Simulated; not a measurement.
## Si (charge +2): nudged elastic band (part 1 of 3)

The run: nudged elastic band of Si (defect cell, 31 atoms in the cell, total charge +2). Method and program: DFT PBE, scalar-relativistic, plane waves, PAW, no spin polarisation.

The structure derives from an entry of the Crystallography Open Database.

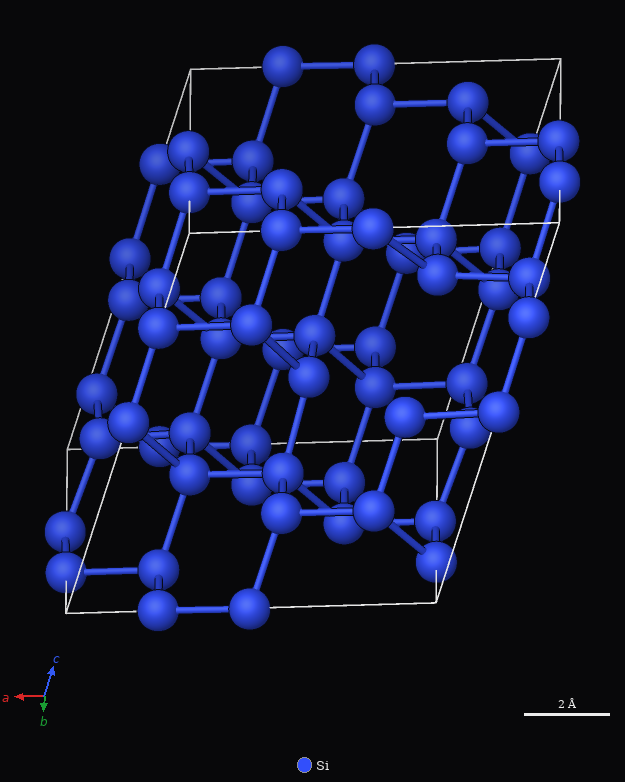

Fig. 1: The structure as given in the input (ball-and-stick view of the cell of the calculation, seen at an oblique angle).

Summary

- outcome: converged
- highest image above the start: 0.850 eV
- highest image above the end: 0.850 eV
- electrons treated: 122
- hardware: 4 threads of Intel Xeon (Sapphire Rapids), 64 GiB of memory available, shared host
- wall time: 1.7 min (CPU time 5.7 min)
- peak memory: 2.1 GiB

Notes

The order of the saddle point was not checked.

Input
```yaml
crystal:
  lattice:
    - [-5.4696767048, 5.4696767048, -5.4696767048]
    - [5.4696767048, 5.4696767048, 5.4696767048]
    - [5.4696767048, -5.4696767048, -5.4696767048]
  atoms:
    - { symbol: Si, position: [0.25, 0.75, 0.761048458] }
    - { symbol: Si, position: [-0.0006442653, 0.0001754912, 0.7501754912] }
    - { symbol: Si, position: [0.511048458, 0.75, 0.5] }
    - { symbol: Si, position: [0.7508197565, 0.2508197565, 0.7506442653] }
    - { symbol: Si, position: [0.25, 0.011048458, 0.5] }
    - { symbol: Si, position: [0.5001754912, 0.4993557347, 0.7501754912] }
    - { symbol: Si, position: [-0.0001754912, 0.2491802435, 0.5] }
    - { symbol: Si, position: [0.7491802435, 0.75, 0.2498245088] }
    - { symbol: Si, position: [0.5001754912, 0.0001754912, 0.2493557347] }
    - { symbol: Si, position: [0.7491802435, 0.4998245088, 0.5] }
    - { symbol: Si, position: [-0.0001754912, 0.75, -0.0008197565] }
    - { symbol: Si, position: [0.25, 0.2491802435, 0.2498245088] }
    - { symbol: Si, position: [-0.011048458, 0.488951542, 0.238951542] }
    - { symbol: Si, position: [0.7508197565, 0.0006442653, 0.0008197565] }
    - { symbol: Si, position: [0.5006442653, 0.2508197565, 0.0008197565] }
    - { symbol: Si, position: [0.25, 0.4998245088, -0.0008197565] }
    - { symbol: Si, position: [0.25, 0.4969671821, 0.7461574191] }
    - { symbol: Si, position: [-0.0030328179, 0.75, 0.7461574191] }
    - { symbol: Si, position: [0.4961574191, 0.4969671821, 0.5] }
    - { symbol: Si, position: [0.749190237, 0.0030328179, 0.7530328179] }
    - { symbol: Si, position: [0.5030328179, 0.249190237, 0.7530328179] }
    - { symbol: Si, position: [-0.0030328179, -0.0038425809, 0.5] }
    - { symbol: Si, position: [0.750809763, 0.5038425809, 0.2538425809] }
    - { symbol: Si, position: [0.4961574191, 0.75, 0.2469671821] }
    - { symbol: Si, position: [0.75, 0.25, 0.5] }
    - { symbol: Si, position: [0.0038425809, 0.5038425809, 0.000809763] }
    - { symbol: Si, position: [0.25, -0.0038425809, 0.2469671821] }
    - { symbol: Si, position: [0.0038425809, 0.250809763, 0.2538425809] }
    - { symbol: Si, position: [0.75, 0.75, 0.0] }
    - { symbol: Si, position: [0.5030328179, 0.0030328179, -0.000809763] }
    - { symbol: Si, position: [0.25, 0.25, 0.0] }
total_charge: 2
basis:
  ecutwfc: 420
  xc_grid: 2
kpoints:
  mp_grid: { grid: [2, 2, 2], shift: [0.5, 0.5, 0.5] }
hamiltonian:
  xc: pbe
scf:
  occupations: { method: gaussian, width: 0.02 }
output:
  forces: true
neb:
  images: 5
  f_tol: 0.05
  max_iterations: 70
  order_check: false
  final_atoms:
    - { symbol: Si, position: [0.25, 0.75, 0.4889515302] }
    - { symbol: Si, position: [0.0038425858, 0.0030328316, 0.75] }
    - { symbol: Si, position: [0.5030328316, 0.75, 0.5038425858] }
    - { symbol: Si, position: [0.75, 0.25, 0.75] }
    - { symbol: Si, position: [0.25, 0.0030328316, 0.5038425858] }
    - { symbol: Si, position: [0.5030328316, 0.5038425858, 0.75] }
    - { symbol: Si, position: [-0.0030328316, 0.2508097541, 0.4969671684] }
    - { symbol: Si, position: [0.75, 0.75, 0.25] }
    - { symbol: Si, position: [0.4961574142, -0.0038425858, 0.2491902459] }
    - { symbol: Si, position: [0.7508097541, 0.4969671684, 0.4969671684] }
    - { symbol: Si, position: [0.0038425858, 0.75, 0.0030328316] }
    - { symbol: Si, position: [0.25, 0.25, 0.25] }
    - { symbol: Si, position: [-0.0030328316, 0.4969671684, 0.2508097541] }
    - { symbol: Si, position: [0.7491902459, -0.0038425858, -0.0038425858] }
    - { symbol: Si, position: [0.4961574142, 0.2491902459, -0.0038425858] }
    - { symbol: Si, position: [0.25, 0.5038425858, 0.0030328316] }
    - { symbol: Si, position: [0.25, 0.4889515302, 0.75] }
    - { symbol: Si, position: [-0.0110484698, 0.75, 0.75] }
    - { symbol: Si, position: [0.5006442691, 0.4998245018, 0.4998245018] }
    - { symbol: Si, position: [0.7508197673, 0.0001754982, 0.75] }
    - { symbol: Si, position: [0.5001754982, 0.2508197673, 0.75] }
    - { symbol: Si, position: [-0.0001754982, 0.0006442691, 0.4998245018] }
    - { symbol: Si, position: [0.7491802327, 0.4993557309, 0.2491802327] }
    - { symbol: Si, position: [0.5001754982, 0.75, 0.2508197673] }
    - { symbol: Si, position: [0.7491802327, 0.2491802327, 0.4993557309] }
    - { symbol: Si, position: [-0.0001754982, 0.4998245018, 0.0006442691] }
    - { symbol: Si, position: [0.25, 0.0001754982, 0.2508197673] }
    - { symbol: Si, position: [-0.0006442691, 0.2491802327, 0.2491802327] }
    - { symbol: Si, position: [0.7508197673, 0.75, 0.0001754982] }
    - { symbol: Si, position: [0.5110484698, 0.0110484698, 0.0110484698] }
    - { symbol: Si, position: [0.25, 0.2508197673, 0.0001754982] }
```

Launch command:
```bash
dft run input.yaml --threads 4 --pin off --max-ram 10240MiB --backend cpu --events-out ev --progress --plain --runs-dir out
```

What the program printed
```
Warning: neb: disabling space-group detection — the band's intermediate images generally break the endpoint symmetry, so no spatial operation reduces the k-mesh or symmetrises the density, except that a semilocal band can use its path's symmetry ahead of convergence; time reversal is kept, so that k and −k are solved as one point where they differ and the mesh holds both, and exact exchange and, on two spinor components, a DFT+U term hold to it where the run has them: on two components no moment then forms, and a state that bears one, which a typed moment (crystal.atoms[].spin; refused beside efield: under a hybrid functional) reaches, can lie lower, under hf by electronvolts; crystal.symmetry.detect: false (a key that needs symmetry detection or time reversal refuses this as the deck is read) with time_reversal: false beside it drops time reversal too
Engine: dft, x86_64-unknown-linux-gnu
Pseudopotentials: kind: paw
Pseudopotential: Si, paw, valence charge 4, recommended cutoff 420 eV (normal), Si.paw
Functional definition: PBE
  parameter kappa = 0.804
  parameter beta = 0.06672455060314922
  exchange = pbe_x(kappa = kappa, mu = beta*pi^2/3)
  correlation = pbe_c(beta = beta)
parallel-image band execution: 2 concurrent image workers
NEB image 0
Crystal: 31 atoms, lattice volume = 654.553 Å³
Basis set: ecut = 420 eV, 12839 PW (Γ), exchange–correlation on 128×128×128 points (8 copies of the dense FFT grid, shifted against one another)
Bands: 92, of which v1, the nominal top of the filled ones, is band 61 counted from 1 (60 counted from 0)
Symmetry: 1 space group operations
k-points: 4 of 8 (time reversal used)
Non-local potential: Si, projectors of the file, l = 0: 2, l = 1: 2, l = 2: 2
PAW form: soft (Blöchl's): semilocal exchange-correlation on the pseudo side does not see the compensation charge
PAW one-centre angular grid: Si, 110 points (default); XC on 64 Gauss nodes
Initial density: superposition of atomic densities (neutral atoms scaled as one to the charged cell's electrons: chi_scale 0, normalization atom), corrected by the library's trained network
Initial wavefunctions: pseudopotential atomic-orbital guess
Functional: x = pbe(κ = 0.804, μ = 0.2195149727645171), c = pbe(β = 0.06672455060314922)
SCF iter   1: F=—  HF=-19718.205509 eV  |F-HF|=—  |Δ(HF+E_count)|=         —  Δρ=7.85e-3  dr2=2.22e0  ethr=1.77e-3  ⟨swp⟩=6.2  Hψ=1760  notcnv=0  defer=47
preconditioner: auto → Resta (q_TF=auto, 2.062 Å⁻¹)  ε∞=5.4  [insulator: Δε(μ)=0.757 eV  Ē_g=7.679 eV  σ=0.020 eV  W_gap=1.00  n_scr=86 (ndim 8)  ℏωp=16.0 eV  f_vac=0.000  D(μ)=0.00/eV (n_scr^D=0)  ε∞_Penn≈5.4]
SCF iter   2: F=—  HF=-19717.762898 eV  |F-HF|=—  |Δ(HF+E_count)|=   4.43e-1  Δρ=3.53e-3  dr2=3.06e-1  ethr=1.77e-3  ⟨swp⟩=3.0  Hψ=448  notcnv=0  defer=66
SCF iter   3: F=—  HF=-19717.686403 eV  |F-HF|=—  |Δ(HF+E_count)|=   7.65e-2  Δρ=1.15e-3  dr2=1.83e-2  ethr=2.51e-4  ⟨swp⟩=3.0  Hψ=404  notcnv=0  defer=103
SCF iter   4: F=—  HF=-19717.682807 eV  |F-HF|=—  |Δ(HF+E_count)|=   3.60e-3  Δρ=2.33e-4  dr2=1.21e-3  ethr=1.50e-5  ⟨swp⟩=2.0  Hψ=518  notcnv=0  defer=103
SCF iter   5: F=—  HF=-19717.682924 eV  |F-HF|=—  |Δ(HF+E_count)|=   1.17e-4  Δρ=8.23e-5  dr2=1.03e-4  ethr=9.94e-7  ⟨swp⟩=2.0  Hψ=417  notcnv=0  defer=103
SCF iter   6: F=—  HF=-19717.682961 eV  |F-HF|=—  |Δ(HF+E_count)|=   3.71e-5  Δρ=1.35e-5  dr2=2.27e-6  ethr=8.43e-8  ⟨swp⟩=2.0  Hψ=455  notcnv=0  defer=103
SCF iter   7: F=—  HF=-19717.682721 eV  |F-HF|=—  |Δ(HF+E_count)|=   2.40e-4  Δρ=4.59e-6  dr2=6.42e-7  ethr=1.86e-9  ⟨swp⟩=2.0  Hψ=590  notcnv=0  defer=103
SCF iter   8: F=-19717.682721 eV  HF=-19717.682721 eV  |F-HF|=1.92e-8  |Δ(HF+E_count)|=   3.38e-8  Δρ=1.59e-6  dr2=5.15e-8  ethr=8.20e-11  ⟨swp⟩=3.0  Hψ=1264  notcnv=0
SCF 1 converged in 8 iterations: F = -19717.682721 eV  dr2 = 5.15e-8
  greatest PAW one-centre occupation: 0.654 electrons in one spin orbital (limit 2), on the Si atom at site 0 (counted from 0), in its partial waves of l = 0
NSCF: frozen V_eff on 4 k-points
NEB image 6
SCF iter   1: F=—  HF=-19718.205551 eV  |F-HF|=—  |Δ(HF+E_count)|=         —  Δρ=7.85e-3  dr2=2.22e0  ethr=1.77e-3  ⟨swp⟩=6.2  Hψ=1760  notcnv=0  defer=47
SCF iter   2: F=—  HF=-19717.762931 eV  |F-HF|=—  |Δ(HF+E_count)|=   4.43e-1  Δρ=3.53e-3  dr2=3.06e-1  ethr=1.77e-3  ⟨swp⟩=3.0  Hψ=448  notcnv=0  defer=66
SCF iter   3: F=—  HF=-19717.686425 eV  |F-HF|=—  |Δ(HF+E_count)|=   7.65e-2  Δρ=1.15e-3  dr2=1.83e-2  ethr=2.51e-4  ⟨swp⟩=3.0  Hψ=404  notcnv=0  defer=103
SCF iter   4: F=—  HF=-19717.682821 eV  |F-HF|=—  |Δ(HF+E_count)|=   3.60e-3  Δρ=2.33e-4  dr2=1.21e-3  ethr=1.50e-5  ⟨swp⟩=2.0  Hψ=518  notcnv=0  defer=103
SCF iter   5: F=—  HF=-19717.682948 eV  |F-HF|=—  |Δ(HF+E_count)|=   1.26e-4  Δρ=8.19e-5  dr2=1.01e-4  ethr=9.89e-7  ⟨swp⟩=2.0  Hψ=417  notcnv=0  defer=103
SCF iter   6: F=—  HF=-19717.682957 eV  |F-HF|=—  |Δ(HF+E_count)|=   9.26e-6  Δρ=1.30e-5  dr2=1.84e-6  ethr=8.26e-8  ⟨swp⟩=2.0  Hψ=455  notcnv=0  defer=103
SCF iter   7: F=—  HF=-19717.682721 eV  |F-HF|=—  |Δ(HF+E_count)|=   2.36e-4  Δρ=3.55e-6  dr2=3.28e-7  ethr=1.51e-9  ⟨swp⟩=2.0  Hψ=590  notcnv=0  defer=103
SCF iter   8: F=-19717.682721 eV  HF=-19717.682721 eV  |F-HF|=3.22e-8  |Δ(HF+E_count)|=   2.23e-8  Δρ=1.33e-6  dr2=4.86e-8  ethr=8.20e-11  ⟨swp⟩=4.8  Hψ=1065  notcnv=0
SCF 2 converged in 8 iterations: F = -19717.682721 eV  dr2 = 4.86e-8
[... from here on the iterations of each SCF are left out, up to the last one ...]
NSCF: frozen V_eff on 4 k-points
NEB end point (image 0): max|allowed force component| = 1.330e-2 eV/Å (the criterion of neb.relax_end_points is 1.000e-2)
NEB end point (image 6): max|allowed force component| = 1.329e-2 eV/Å (the criterion of neb.relax_end_points is 1.000e-2)
NEB image 1
preconditioner: auto → Resta (q_TF=auto, 2.062 Å⁻¹)  ε∞=5.4  [insulator: Δε(μ)=0.934 eV  Ē_g=7.645 eV  σ=0.020 eV  W_gap=1.00  n_scr=86 (ndim 8)  ℏωp=16.0 eV  f_vac=0.000  D(μ)=0.00/eV (n_scr^D=0)  ε∞_Penn≈5.4]
SCF 3 converged in 9 iterations: F = -19717.426020 eV  dr2 = 7.29e-9
NEB image 2
preconditioner: auto → Resta (q_TF=auto, 2.062 Å⁻¹)  ε∞=5.4  [insulator: Δε(μ)=0.683 eV  Ē_g=7.615 eV  σ=0.020 eV  W_gap=1.00  n_scr=86 (ndim 8)  ℏωp=16.0 eV  f_vac=0.000  D(μ)=0.00/eV (n_scr^D=0)  ε∞_Penn≈5.4]
SCF 4 converged in 8 iterations: F = -19716.798602 eV  dr2 = 9.76e-8
NEB image 3
preconditioner: auto → Resta (q_TF=auto, 2.062 Å⁻¹)  ε∞=5.5  [insulator: Δε(μ)=0.543 eV  Ē_g=7.595 eV  σ=0.020 eV  W_gap=1.00  n_scr=86 (ndim 8)  ℏωp=16.0 eV  f_vac=0.000  D(μ)=0.00/eV (n_scr^D=0)  ε∞_Penn≈5.5]
SCF 5 converged in 9 iterations: F = -19716.441379 eV  dr2 = 1.62e-8
NEB image 4
SCF 6 converged in 8 iterations: F = -19716.798602 eV  dr2 = 9.78e-8
NEB image 5
preconditioner: auto → Resta (q_TF=auto, 2.062 Å⁻¹)  ε∞=5.4  [insulator: Δε(μ)=0.934 eV  Ē_g=7.648 eV  σ=0.020 eV  W_gap=1.00  n_scr=86 (ndim 8)  ℏωp=16.0 eV  f_vac=0.000  D(μ)=0.00/eV (n_scr^D=0)  ε∞_Penn≈5.4]
SCF 7 converged in 9 iterations: F = -19717.426020 eV  dr2 = 7.23e-9
NEB iter   1: max|band force component| = 7.039e-1 eV/Å  barrier→ = 1.2413 eV  barrier← = 1.2413 eV  Δτ_max = 0.1497 Å  (59 SCF iters)
NEB image 1
Initial density: handed on by an earlier stage of this run
Initial wavefunctions: those handed on with the density
preconditioner: auto → Resta (q_TF=auto, 2.062 Å⁻¹)  ε∞=5.4  [insulator: Δε(μ)=0.604 eV  Ē_g=7.608 eV  σ=0.020 eV  W_gap=1.00  n_scr=86 (ndim 8)  ℏωp=16.0 eV  f_vac=0.000  D(μ)=0.00/eV (n_scr^D=0)  ε∞_Penn≈5.4]
SCF 8 converged in 7 iterations: F = -19717.591620 eV  dr2 = 2.47e-8
NEB image 2
preconditioner: auto → Resta (q_TF=auto, 2.062 Å⁻¹)  ε∞=5.5  [insulator: Δε(μ)=0.451 eV  Ē_g=7.563 eV  σ=0.020 eV  W_gap=1.00  n_scr=86 (ndim 8)  ℏωp=16.0 eV  f_vac=0.000  D(μ)=0.00/eV (n_scr^D=0)  ε∞_Penn≈5.5]
SCF 9 converged in 7 iterations: F = -19717.172351 eV  dr2 = 9.42e-8
NEB image 3
preconditioner: auto → Resta (q_TF=auto, 2.062 Å⁻¹)  ε∞=5.5  [insulator: Δε(μ)=0.383 eV  Ē_g=7.542 eV  σ=0.020 eV  W_gap=1.00  n_scr=86 (ndim 8)  ℏωp=16.0 eV  f_vac=0.000  D(μ)=0.00/eV (n_scr^D=0)  ε∞_Penn≈5.5]
SCF 10 converged in 7 iterations: F = -19716.788727 eV  dr2 = 2.18e-8
NEB image 4
SCF 11 converged in 7 iterations: F = -19717.172353 eV  dr2 = 9.42e-8
NEB image 5
SCF 12 converged in 7 iterations: F = -19717.591620 eV  dr2 = 2.43e-8
NEB iter   2: max|band force component| = 1.832e-1 eV/Å  barrier→ = 0.8940 eV  barrier← = 0.8940 eV  CI = image 3  Δτ_max = 0.0584 Å  (35 SCF iters)
NEB image 1
preconditioner: auto → Resta (q_TF=auto, 2.062 Å⁻¹)  ε∞=5.4  [insulator: Δε(μ)=0.597 eV  Ē_g=7.607 eV  σ=0.020 eV  W_gap=1.00  n_scr=86 (ndim 8)  ℏωp=16.0 eV  f_vac=0.000  D(μ)=0.00/eV (n_scr^D=0)  ε∞_Penn≈5.4]
SCF 13 converged in 6 iterations: F = -19717.594607 eV  dr2 = 2.40e-8
NEB image 2
preconditioner: auto → Resta (q_TF=auto, 2.062 Å⁻¹)  ε∞=5.5  [insulator: Δε(μ)=0.402 eV  Ē_g=7.556 eV  σ=0.020 eV  W_gap=1.00  n_scr=86 (ndim 8)  ℏωp=16.0 eV  f_vac=0.000  D(μ)=0.00/eV (n_scr^D=0)  ε∞_Penn≈5.5]
SCF 14 converged in 7 iterations: F = -19717.199956 eV  dr2 = 1.68e-8
NEB image 3
preconditioner: auto → Resta (q_TF=auto, 2.062 Å⁻¹)  ε∞=5.5  [insulator: Δε(μ)=0.314 eV  Ē_g=7.531 eV  σ=0.020 eV  W_gap=1.00  n_scr=86 (ndim 8)  ℏωp=16.0 eV  f_vac=0.000  D(μ)=0.00/eV (n_scr^D=0)  ε∞_Penn≈5.5]
SCF 15 converged in 7 iterations: F = -19716.832558 eV  dr2 = 5.22e-9
NEB image 4
SCF 16 converged in 7 iterations: F = -19717.199953 eV  dr2 = 2.48e-8
  greatest PAW one-centre occupation: 0.653 electrons in one spin orbital (limit 2), on the Si atom at site 17 (counted from 0), in its partial waves of l = 0
NEB image 5
iter 1 solved again at ethr=6.72e-6 eV; its pass at ethr=3.10e-3 eV (dr2=8.20e-3 eV) is discarded
```
